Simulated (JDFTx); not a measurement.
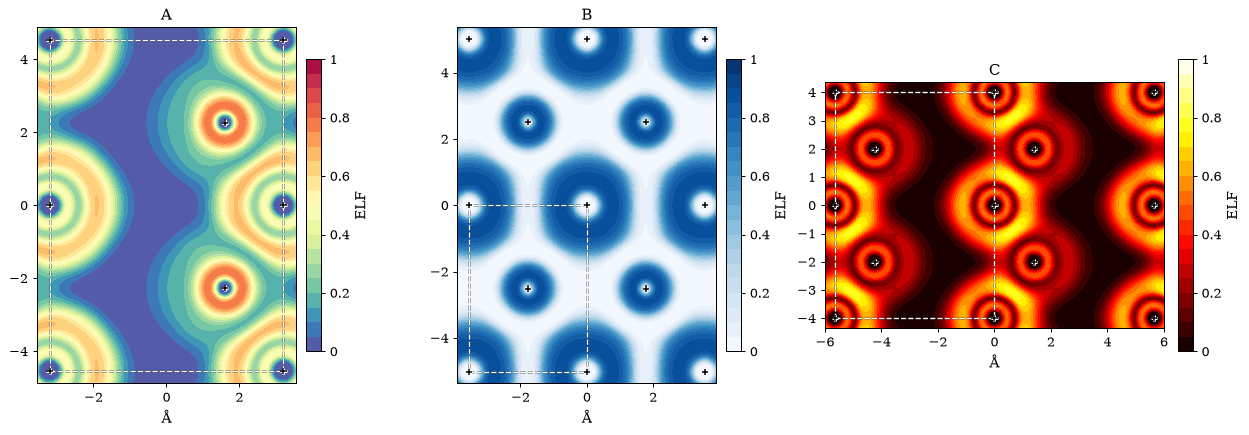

The electron localisation function of 3 systems, each on a plane through atoms (crosses mark nuclei in the plane).

Theory: JDFTx, Kohn-Sham DFT of a periodic cell, LDA, PseudoDojo-SR-LDA-0.4.1-standard.

System 1: NaCl, the (11̄0) plane of the conventional cell. Space group Pm-3m; a cell that goes back to a database of computed crystals (as listed there, or changed since), not necessarily the ambient phase; computed pressure about −4 GPa in this cell.

System 2: CdTe, the (101) plane of the conventional cell. Space group F-43m.

```
Te Cd
1.0
     6.41000    0.00000    0.00000
     0.00000    0.00000   -6.41000
     0.00000    6.41000    0.00000
Te Cd
4 4
Direct
  0.25000 0.75000 0.25000
  0.75000 0.75000 0.75000
  0.75000 0.25000 0.25000
  0.25000 0.25000 0.75000
  0.50000 0.50000 0.00000
  0.00000 0.50000 0.50000
  0.00000 0.00000 0.00000
  0.50000 0.00000 0.50000
```

System 3: GaAs, the (101) plane of the conventional cell. Space group F-43m; computed pressure about −2 GPa in this cell.

Which map belongs to which system?

Panel A is system 2, CdTe: the plane holds Te and Cd. Cd–Te (2.78 Å): the ELF is about 0.50 at the midpoint. Panel B is system 1, NaCl: the plane holds Cl and Na. Na–Cl (3.07 Å): the ELF is about 0.35 at the midpoint; a largely ionic contact. Panel C is system 3, GaAs: the plane holds As and Ga. Ga–As (2.45 Å): the ELF peaks at about 0.75 between the atoms, as expected for a covalent bond.

Wall-clock times with 2 atoms in the input: LDA equation of state, 53 s on one thread of Intel Xeon 6975P-C (Granite Rapids); LDA single point (2 runs), 2.4 to 3.4 min each on one thread of Arm Neoverse V1. Launch command of the longest: `jdftx -c 1 -i CdTe.in -o CdTe.out`. Each time covers all that its run computed. The hosts were shared, so the times are rough.
